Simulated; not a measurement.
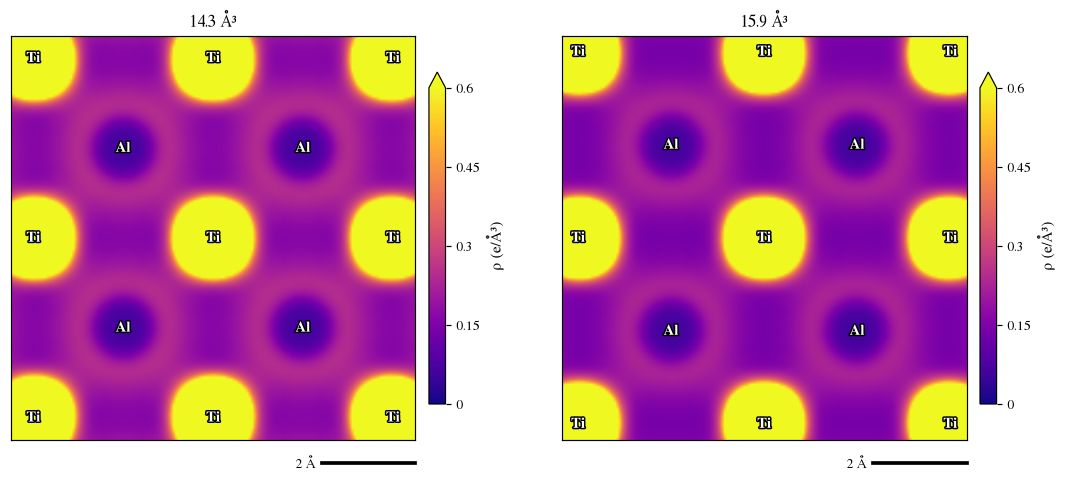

TiAl3. The valence electron density of cells scaled evenly to different volumes (given per atom above each panel), on the (010) plane of each (indices in the axes of the cell below), at one length scale and on one colour scale.

A structure from a database of computed crystals, not necessarily the ambient phase; computed without spin polarisation.

These are results of DFT PBE, scalar-relativistic, plane waves, PAW, not measurements.

Core electrons are frozen (PAW), and the valence fields are smoothed inside the atomic spheres.

The largest cell:

```
Ti Al
1.0
     3.99271    0.00000    0.00000
     0.00000    3.99271    0.00000
     0.00000    0.00000    3.99271
Ti Al
1 3
Direct
  0.00000 0.00000 0.00000
  0.50000 0.50000 0.00000
  0.50000 0.00000 0.50000
  0.00000 0.50000 0.50000
```

| volume (Å³/atom) | Ti–Al contact in the plane (Å) | ρ at its midpoint (e/Å³) | pressure (GPa) | 
| --- | --- | --- | --- |
| 14.35 | 2.728 | 0.232 | 12.0 | 
| 15.21 | 2.781 | ? | ? | 
| 15.91 | 2.823 | 0.206 | −1.0 | 

### What values belong in the row with question marks?

Over the known rows ln ρ falls by 1.25 per Å of Ti–Al distance (the line through the two), which gives 0.217 e/Å³ at 2.781 Å; the calculation gives 0.217 e/Å³. For the pressure, a straight line in volume between the neighbouring rows gives 4.8 GPa; the calculation gives 4.1, lower because pressure rises ever faster on compression.

Cost: 3 timed runs behind this (inputs of 4 atoms) took 7.5 to 13 s of wall time each, on one thread of Arm Neoverse V2. Launch command: `dft run input.yaml --threads 1 --pin off --max-ram 2560MiB --backend cpu --events-out ev --progress --plain --runs-dir out`. The hosts were shared, and the program was a development build.
